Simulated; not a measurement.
System: SiO2.

Input file:

```
crystal:
  lattice:
    - [4.97558882, 0.0, 0.0]
    - [0.0, 4.97558882, 0.0]
    - [0.0, 0.0, 6.90088944]
  atoms:
    - { symbol: Si, position: [0.19675344, 0.19675344, 0.0] }
    - { symbol: Si, position: [0.30324656, 0.69675344, 0.75] }
    - { symbol: Si, position: [0.69675344, 0.30324656, 0.25] }
    - { symbol: Si, position: [0.80324656, 0.80324656, 0.5] }
    - { symbol: O, position: [0.61038707, 0.73824237, 0.68204156] }
    - { symbol: O, position: [0.38961293, 0.26175763, 0.18204156] }
    - { symbol: O, position: [0.73824237, 0.61038707, 0.31795844] }
    - { symbol: O, position: [0.23824237, 0.88961293, 0.93204156] }
    - { symbol: O, position: [0.26175763, 0.38961293, 0.81795844] }
    - { symbol: O, position: [0.11038707, 0.76175763, 0.56795844] }
    - { symbol: O, position: [0.88961293, 0.23824237, 0.06795844] }
    - { symbol: O, position: [0.76175763, 0.11038707, 0.43204156] }
basis:
  ecutwfc: 420
kpoints:
  mp_grid: { grid: [6, 6, 4] }
hamiltonian:
  xc: lda
scf:
  occupations: { method: gaussian, width: 0.02 }
output:
  forces: true
  stress: true
  eigenvalues: true
  write_density: true
  write_potential: true
  elf: true
  volumetric_format: npy
relax:
  adjacent_minimum: "off"
  f_tol: 0.005
  max_steps: 80
  cell: { stress_tol: 0.05 }
```

Command:

```sh
dft run input.yaml --threads 2 --pin off --max-ram 5120MiB --backend cpu --events-out ev --progress --plain --runs-dir out
```

Below, planes, directions and counts refer to the conventional cell (a = 4.95 Å, b = 4.95 Å, c = 6.88 Å, α = 90.00°, β = 90.00°, γ = 90.00°).

The fields are those of the run's last geometry, not of the input's.

Space group P4₃2₁2; a cell that goes back to a database of computed crystals (as listed there, or changed since), not necessarily the ambient phase.

Level of theory: DFT LDA, scalar-relativistic, plane waves, PAW.

Question: Predict the valence pseudo-density and electron localisation function between the atoms.

Answer: Si–O (1.61 Å): ρ at the midpoint is about 1.3 e/Å³; the ELF peaks at about 0.85 between the atoms, as expected for a short, strongly polar bond.

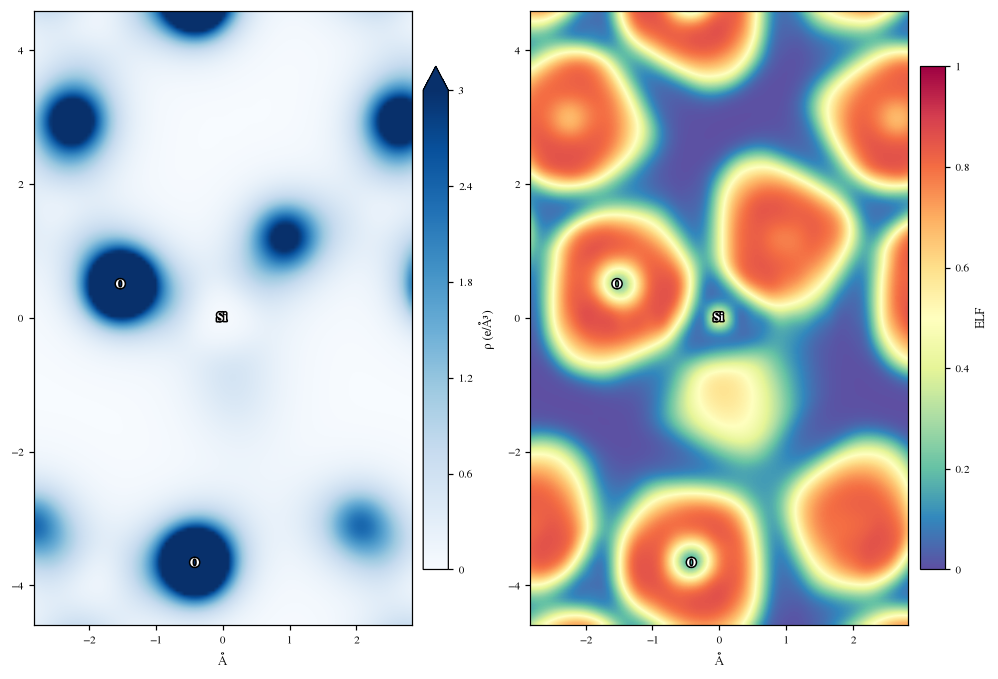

Computed valence pseudo-density and electron localisation function on the (101) plane of the conventional cell, in this order. Atoms just off the plane (Si, 0.4 Å away and O, 0.4 Å away) can leave unmarked features too.

Core electrons are frozen (PAW), and the valence fields are smoothed inside the atomic spheres.

Time and hardware: a run of the LDA cell relaxation behind this (12 atoms in its input) took 64 s on 2 threads of Intel Xeon 6975P-C (Granite Rapids), with a peak memory of 0.54 GiB. The host was shared with other jobs. The program was a development build.
